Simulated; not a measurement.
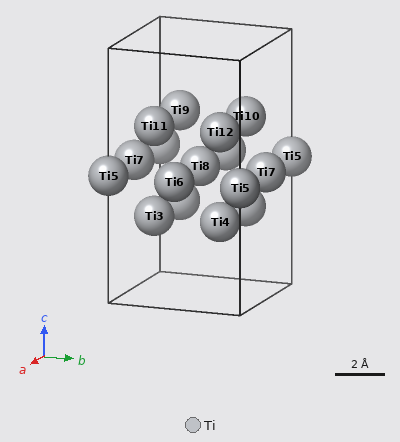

Fig. 1: The structure (spheres-only view of the cell of the calculation, with the vacuum cut short, seen slightly off an axis; atoms are numbered from 1 in the order of the input). An atom can appear more than once, as a periodic image.

**Ti: a failed or faulty run and its cure**

System: Ti (slab, 12 atoms in the cell).
Method of run A: DFT, PBE, plane waves, PAW, PAW set soft_1, no spin polarisation.

The structure derives from an entry of the Crystallography Open Database. Some settings of this run were made unusual or wrong on purpose. Text and figures count atoms from 1; the logs count them from 0 in places.

The input, run A:
```yaml
crystal:
  lattice:
    - [5.8150893831, 0.0, 0.0]
    - [0.0, 5.8150893831, 0.0]
    - [0.0, 0.0, 19.305982705]
  atoms:
    - { symbol: Ti, position: [0.25, 0.25, 0.2071896604] }
    - { symbol: Ti, position: [0.25, 0.75, 0.2071896604] }
    - { symbol: Ti, position: [0.75, 0.25, 0.2071896604] }
    - { symbol: Ti, position: [0.75, 0.75, 0.2071896604] }
    - { symbol: Ti, position: [0.0, 0.0, 0.3057583598] }
    - { symbol: Ti, position: [0.0, 0.5, 0.3057583598] }
    - { symbol: Ti, position: [0.5, 0.0, 0.3057583598] }
    - { symbol: Ti, position: [0.5, 0.5, 0.3057583598] }
    - { symbol: Ti, position: [0.25, 0.25, 0.4043297264] }
    - { symbol: Ti, position: [0.25, 0.75, 0.4043297264] }
    - { symbol: Ti, position: [0.75, 0.25, 0.4043297264] }
    - { symbol: Ti, position: [0.75, 0.75, 0.4043297264] }
basis:
  ecutwfc: 420
kpoints:
  mp_grid: { grid: [5, 5, 1] }
hamiltonian:
  xc: pbe
  pseudopotentials: { kind: paw, paw: { folder: soft_1 } }
scf:
  occupations: { method: fixed }
  max_iter: 80
output:
  forces: true
  eigenvalues: true
efield:
  axis: 3
  dipole_correction: true
  ramp_width: 0.04
```

Launched with:
```bash
dft run input.yaml --threads 4 --pin off --max-ram 12288MiB --backend cpu --events-out ev --progress --plain --runs-dir out
```

Hardware: 4 threads of AMD EPYC (Zen 3), 32 GiB of memory available, shared host.

Output, shortened to warnings, some set-up lines, iterations and results (run A):
```
WARN: a fill by count may have filled part of one level: at k-index 0 the highest filled band, 1.580958 eV, and the lowest empty band, 1.580958 eV, stand 5.551e-15 eV apart, within the solve's uncertainty, 3.162e-4 eV. If they are one level, whatever splits it, however little, can move the result. A smearing (`scf.occupations.method` with a `width`) well over the split that the run's distortions …
Basis set: ecut = 420 eV, 12829 PW (Γ), exchange–correlation on 80×80×270 points (8 copies of the dense FFT grid, shifted against one another)
Symmetry: 32 space group operations
k-points: 6 of 25
Initial density: superposition of atomic densities (neutral atoms: chi_scale 0, normalization atom)
[...]
SCF iter   1: F=—  HF=-30006.500877 eV  |F-HF|=—  |Δ(HF+E_count)|=         —  Δρ=6.54e-2  dr2=1.80e2  ethr=3.10e-3  p=-0.000 e·Å  D=-1.51e-7 V/Å  ΔV_dip=0.00 eV  …
SCF iter   2: F=—  HF=-30006.206730 eV  |F-HF|=—  |Δ(HF+E_count)|=   2.94e-1  Δρ=1.02e-1  dr2=1.28e2  ethr=3.10e-3  p=0.001 e·Å  D=2.98e-4 V/Å  ΔV_dip=-0.01 eV  …
SCF iter   3: F=—  HF=-29991.665309 eV  |F-HF|=—  |Δ(HF+E_count)|=    1.45e1  Δρ=2.59e-2  dr2=3.15e1  ethr=3.10e-3  p=-0.006 e·Å  D=-1.79e-3 V/Å  ΔV_dip=0.03 eV  …
SCF iter   4: F=—  HF=-29989.772696 eV  |F-HF|=—  |Δ(HF+E_count)|=    1.89e0  Δρ=3.18e-2  dr2=6.60e1  ethr=3.10e-3  p=0.083 e·Å  D=2.31e-2 V/Å  ΔV_dip=-0.45 eV  …
SCF iter   5: F=—  HF=-29988.893680 eV  |F-HF|=—  |Δ(HF+E_count)|=   8.79e-1  Δρ=1.54e-2  dr2=7.43e0  ethr=3.10e-3  p=-0.030 e·Å  D=-8.21e-3 V/Å  ΔV_dip=0.16 eV  …
[... 18 lines ...]
SCF iter  24: F=—  HF=-29988.290097 eV  |F-HF|=—  |Δ(HF+E_count)|=   1.09e-7  Δρ=3.26e-6  dr2=2.26e-7  ethr=8.76e-10  p=-0.000 e·Å  D=-5.47e-6 V/Å  ΔV_dip=0.00 eV  …
SCF iter  25: F=—  HF=-29988.290097 eV  |F-HF|=—  |Δ(HF+E_count)|=   6.99e-8  Δρ=6.74e-6  dr2=3.88e-6  ethr=6.94e-11  p=-0.000 e·Å  D=-6.74e-6 V/Å  ΔV_dip=0.00 eV  …
SCF iter  26: F=—  HF=-29988.290097 eV  |F-HF|=—  |Δ(HF+E_count)|=   3.44e-8  Δρ=1.77e-6  dr2=1.45e-7  ethr=1.57e-10  p=-0.000 e·Å  D=-8.77e-6 V/Å  ΔV_dip=0.00 eV  …
SCF iter  27: F=-29988.290097 eV  HF=-29988.290097 eV  |F-HF|=1.81e-8  |Δ(HF+E_count)|=   1.95e-8  Δρ=7.34e-7  dr2=1.65e-8  ethr=6.94e-11  p=0.000 e·Å  D=1.08e-6 V/Å  …
SCF 1 converged in 27 iterations: F = -29988.290097 eV  dr2 = 1.65e-8
SCF converged after 27 iterations
Stability not checked: this state was not tested for a lower state beside it, because the mixer in use, unlike msr1, does not test its closes by its own steps (another_mixer; see scf.mixing.algorithm and scf.lower_state_search)
Free energy (F): -29988.290097 eV
Harris-Foulkes:  -29988.290097 eV  (|F-HF|=1.81e-8)
Internal energy: -29988.290097 eV  (E = F + TS)
E sigma→0 (E₀):  -29988.290097 eV
Fermi energy:    1.660986 eV
Dipole field:    D = -0.000051 V/Å  (p = -0.000185 e·Å, saw-weighted, corrected)
Work function:   Φ+ = 4.0111 eV   Φ− = 4.0102 eV
Levels:          The Fermi level and band energies are counted from a zero that moves with the ramp; work functions are not
--- Per-component energies (eV) ---
  E_band       = -3565.941756
  E_kinetic    = 3371.591597
  E_local      = -101076.034971  (includes V_loc(G=0)·N_el)
  E_nonlocal   = 731.630783
  E_hartree    = 48616.724044
  E_xc         = -1385.619540
  E_vxc        = -1734.143098  (∫ρ·V_xc dr)
  E_paw        = -12509.355930  (= ΣΔE_a)
  E_vpaw       = -2092.462221  (= ΣTr[D̂ρ^β])
  E_aug_tail   = -0.000937  (compensation charges beyond the density's cutoff)
  E_efield     = 0.000000  (sawtooth field / dipole correction)
  E_vefield    = -0.000000  (∫n·V_field dr)
  E_ewald      = 32262.774858
  E_smearing   = -0.000000  (= −TS)
  E_closure    = -0.000000  (closes the sum)
  Σ components = -29988.290097   (vs F -29988.290097, Δ=0.00e0)
--- Forces (eV/Å), atoms counted from 1 ---
  atom   1  Ti     0.00000000     0.00000000    -0.04413650
  atom   2  Ti     0.00000000     0.00000000    -0.04413650
  atom   3  Ti     0.00000000     0.00000000    -0.04413650
  atom   4  Ti     0.00000000     0.00000000    -0.04413650
  atom   5  Ti     0.00000000     0.00000000     0.00023295
  atom   6  Ti     0.00000000     0.00000000     0.00023295
  atom   7  Ti     0.00000000     0.00000000     0.00023295
  atom   8  Ti     0.00000000     0.00000000     0.00023295
  atom   9  Ti     0.00000000     0.00000000     0.04393351
  atom  10  Ti     0.00000000     0.00000000     0.04393351
  atom  11  Ti     0.00000000     0.00000000     0.04393351
  atom  12  Ti     0.00000000     0.00000000     0.04393351
  max |Σ_I F_I| component: 1.20e-4 eV/Å
```

> Diagnose this run and give a change of the input that cures it.

A setting was made wrong on purpose: fixed occupations whatever the gap (`scf.occupations`). Fixed occupations are valid only where a gap stays open. The run converged all the same; its numbers are those of the faulty input and shouldn't be used. Notes on the run: filled and empty bands overlap.

A run of the same system that converges differs from this input as follows (lines with − go, lines with + come):
```diff
-  occupations: { method: fixed }
-  max_iter: 80
+  occupations: { method: gaussian, width: 0.1 }
```

Output, shortened to warnings, some set-up lines, iterations and results (run B):
```
Basis set: ecut = 420 eV, 12829 PW (Γ), exchange–correlation on 80×80×270 points (8 copies of the dense FFT grid, shifted against one another)
Symmetry: 32 space group operations
k-points: 6 of 25
Initial density: superposition of atomic densities (neutral atoms: chi_scale 0, normalization atom)
[...]
SCF iter   1: F=—  HF=-30006.683354 eV  |F-HF|=—  |Δ(HF+E_count)|=         —  Δρ=6.43e-2  dr2=1.73e2  ethr=3.10e-3  p=-0.000 e·Å  D=-1.51e-7 V/Å  ΔV_dip=0.00 eV  …
SCF iter   2: F=—  HF=-30078.270060 eV  |F-HF|=—  |Δ(HF+E_count)|=    7.16e1  Δρ=1.12e-1  dr2=2.13e3  ethr=3.10e-3  p=0.009 e·Å  D=2.52e-3 V/Å  ΔV_dip=-0.05 eV  …
SCF iter   3: F=—  HF=-29991.772324 eV  |F-HF|=—  |Δ(HF+E_count)|=    8.65e1  Δρ=2.21e-2  dr2=2.11e1  ethr=3.10e-3  p=0.001 e·Å  D=3.92e-4 V/Å  ΔV_dip=-0.01 eV  …
SCF iter   4: F=—  HF=-29989.905124 eV  |F-HF|=—  |Δ(HF+E_count)|=    1.87e0  Δρ=1.15e-2  dr2=6.90e0  ethr=3.10e-3  p=-0.030 e·Å  D=-8.18e-3 V/Å  ΔV_dip=0.16 eV  …
SCF iter   5: F=—  HF=-29989.450946 eV  |F-HF|=—  |Δ(HF+E_count)|=   4.54e-1  Δρ=6.91e-3  dr2=2.50e0  ethr=3.10e-3  p=-0.028 e·Å  D=-7.86e-3 V/Å  ΔV_dip=0.15 eV  …
[... 7 lines ...]
SCF iter  13: F=—  HF=-29988.515061 eV  |F-HF|=—  |Δ(HF+E_count)|=   3.65e-4  Δρ=3.85e-5  dr2=1.06e-5  ethr=5.18e-8  p=-0.000 e·Å  D=-8.82e-6 V/Å  ΔV_dip=0.00 eV  …
SCF iter  14: F=—  HF=-29988.515069 eV  |F-HF|=—  |Δ(HF+E_count)|=   8.06e-6  Δρ=2.13e-5  dr2=3.80e-6  ethr=7.34e-9  p=-0.000 e·Å  D=-4.74e-6 V/Å  ΔV_dip=0.00 eV  …
SCF iter  15: F=—  HF=-29988.515069 eV  |F-HF|=—  |Δ(HF+E_count)|=   2.84e-7  Δρ=6.01e-6  dr2=2.36e-7  ethr=2.64e-9  p=-0.000 e·Å  D=-1.83e-6 V/Å  ΔV_dip=0.00 eV  …
SCF iter  16: F=-29988.515069 eV  HF=-29988.515069 eV  |F-HF|=2.10e-8  |Δ(HF+E_count)|=   5.75e-7  Δρ=2.32e-6  dr2=2.78e-8  ethr=6.94e-11  p=-0.000 e·Å  D=-1.09e-6 V/Å  …
SCF 1 converged in 16 iterations: F = -29988.515069 eV  dr2 = 2.78e-8
SCF converged after 16 iterations
Free energy (F): -29988.515069 eV
Harris-Foulkes:  -29988.515069 eV  (|F-HF|=2.10e-8)
Internal energy: -29988.366990 eV  (E = F + TS)
E sigma→0 (E₀):  -29988.441030 eV
Entropy (-TS):   -0.148079 eV (-12.340 meV/atom)
Fermi energy:    1.673689 eV
Dipole field:    D = -0.000001 V/Å  (p = -0.000004 e·Å, saw-weighted, corrected)
Work function:   Φ+ = 3.9319 eV   Φ− = 3.9319 eV
Levels:          The Fermi level and band energies are counted from a zero that moves with the ramp; work functions are not
--- Per-component energies (eV) ---
  E_band       = -3548.007129
  E_kinetic    = 3372.371122
  E_local      = -101094.950668  (includes V_loc(G=0)·N_el)
  E_nonlocal   = 731.881523
  E_hartree    = 48634.962653
  E_xc         = -1385.853002
  E_vxc        = -1734.449640  (∫ρ·V_xc dr)
  E_paw        = -12509.552540  (= ΣΔE_a)
  E_vpaw       = -2092.794816  (= ΣTr[D̂ρ^β])
  E_aug_tail   = -0.000937  (compensation charges beyond the density's cutoff)
  E_efield     = 0.000000  (sawtooth field / dipole correction)
  E_vefield    = -0.000000  (∫n·V_field dr)
  E_ewald      = 32262.774858
  E_smearing   = -0.148079  (= −TS)
  E_closure    = -0.000000  (closes the sum)
  Σ components = -29988.515069   (vs F -29988.515069, Δ=0.00e0)
--- Forces (eV/Å), atoms counted from 1 ---
  atom   1  Ti     0.00000000    -0.00000000     0.00509153
  atom   2  Ti     0.00000000     0.00000000     0.00509153
  atom   3  Ti     0.00000000     0.00000000     0.00509153
  atom   4  Ti     0.00000000     0.00000000     0.00509153
  atom   5  Ti    -0.00000000     0.00000000     0.00023901
  atom   6  Ti    -0.00000000     0.00000000     0.00023901
  atom   7  Ti     0.00000000    -0.00000000     0.00023901
  atom   8  Ti     0.00000000     0.00000000     0.00023901
  atom   9  Ti    -0.00000000     0.00000000    -0.00532662
  atom  10  Ti    -0.00000000    -0.00000000    -0.00532662
  atom  11  Ti    -0.00000000     0.00000000    -0.00532662
  atom  12  Ti    -0.00000000     0.00000000    -0.00532662
  max |Σ_I F_I| component: 1.57e-5 eV/Å
```

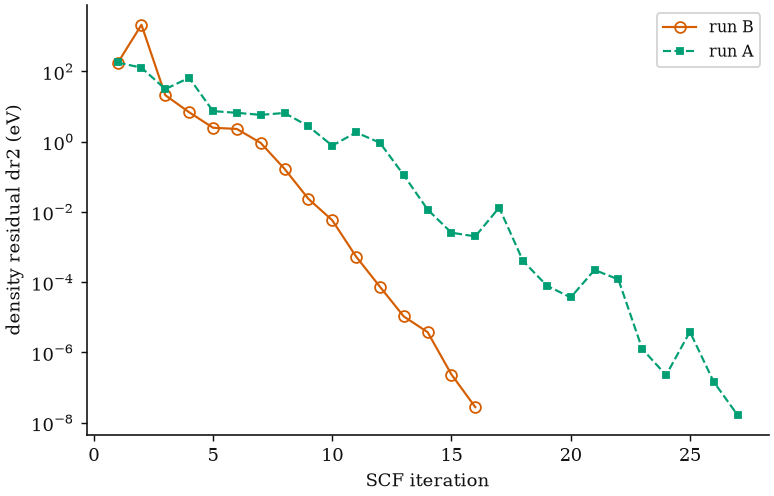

Fig. 2: Convergence of the two runs: density residual dr2 against the SCF iteration. Run B takes 16 iterations in all, and run A takes 27.

The two runs side by side:

| quantity | run A | run B |
| --- | --- | --- |
| outcome | converged | converged |
| free energy per atom (eV) | −2499.0242 | −2499.0429 |
| energy per atom, smearing taken to zero (eV) | −2499.0242 | −2499.0368 |
| gap on the mesh (eV) | 0.00 | 0.00 |
| work function (eV) | – | 3.93 |
| largest force (eV/Å) | 0.044 | 0.005 |
| SCF iterations | 27 | 16 |
| irreducible k-points | 6 | 6 |
| plane waves at Γ | 12829 | 12829 |
| wall time (shared host) | 23 s | 36 s |

The total energy of run B is 12.6 meV per atom lower, which measures the change of settings and not a stability. The largest force goes from 0.044 to 0.005 eV/Å. The SCF takes 16 iterations against 27. On the same kind of shared host run B took about 1.6 times as long.
